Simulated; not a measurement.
Ga$_{7}$As$_{9}$ (cell with a defect)

Input file:

```
crystal:
  lattice:
    - [0.0, 5.7453846521, -5.7453846521]
    - [5.7453846521, 5.7453846521, 0.0]
    - [5.7453846521, 0.0, -5.7453846521]
  atoms:
    - { symbol: As, position: [0.5063070611, 0.5144788074, -0.0134404548] }
    - { symbol: Ga, position: [0.5, 0.0, 0.0] }
    - { symbol: Ga, position: [1.0, 0.5, 0.0] }
    - { symbol: Ga, position: [1.0, 0.0, 0.0] }
    - { symbol: Ga, position: [0.5, 0.5, 0.5] }
    - { symbol: Ga, position: [0.5, 0.0, 0.5] }
    - { symbol: Ga, position: [1.0, 0.5, 0.5] }
    - { symbol: Ga, position: [1.0, 0.0, 0.5] }
    - { symbol: As, position: [0.3720915683, 0.3739043201, 0.3711006467] }
    - { symbol: As, position: [0.375, 0.875, 0.375] }
    - { symbol: As, position: [0.875, 0.375, 0.375] }
    - { symbol: As, position: [0.875, 0.875, 0.375] }
    - { symbol: As, position: [0.3715789286, 0.3822760636, 0.8759864376] }
    - { symbol: As, position: [0.3695041121, 0.8752828511, 0.8750080998] }
    - { symbol: As, position: [0.8637002142, 0.3757741117, 0.8852213512] }
    - { symbol: As, position: [0.875, 0.875, 0.875] }
  host:
    lattice:
      - [0.0, 2.8726923261, 2.8726923261]
      - [2.8726923261, 0.0, 2.8726923261]
      - [2.8726923261, 2.8726923261, 0.0]
    atoms:
      - { symbol: Ga, position: [0.0, 0.0, 0.0] }
      - { symbol: As, position: [0.25, 0.25, 0.25] }
basis:
  ecutwfc: 420
  xc_grid: 2
kpoints:
  mp_grid: { grid: [3, 3, 3], shift: [0.0, 0.0, 0.0] }
hamiltonian:
  xc: pbe
scf:
  occupations: { method: gaussian, width: 0.02 }
output:
  forces: true
  stress: false
  eigenvalues: true
  charged_corrections: { defect_position: [0.5, 0.5, 0.0] }
  write_density: true
  write_potential: true
  elf: true
  volumetric_format: npy
relax:
  adjacent_minimum: "off"
  f_tol: 0.025
  max_steps: 45
```

Command:

```sh
dft run input.yaml --threads 2 --pin off --max-ram 5120MiB --backend cpu --events-out ev --progress --plain --runs-dir out
```

The fields are those of the relaxed geometry.

Computed with an electronic-structure code, DFT PBE, scalar-relativistic, plane waves, PAW.

Question: What can the converged valence pseudo-density and electron localisation function tell about the bonding?

Answer: Ga–As (2.47 Å): ρ is about 0.48 e/Å³ halfway; the ELF peaks at about 0.80 between the atoms.
As–As (2.57 Å): ρ at the midpoint is about 0.46 e/Å³; the ELF peaks at about 0.70 between the atoms.

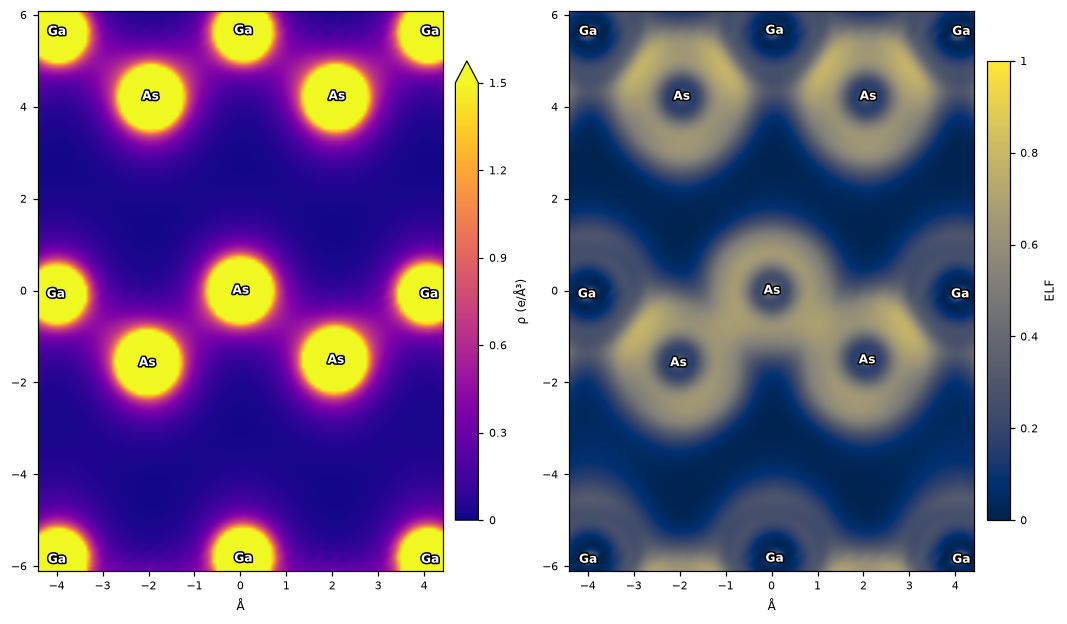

Computed valence pseudo-density and electron localisation function on the (11̄0) plane of the calculation cell, in this order. 

The density is the valence pseudo-density of a PAW calculation; it isn't the true density close to the nuclei.

Time and hardware: a run of the PBE relaxation behind this (16 atoms in its input) took 4.6 min of wall time on 2 threads of Intel Xeon 6975P-C (Granite Rapids), with a peak memory of 1.4 GiB. The machine was shared, so the time is rough. The program was a development build.
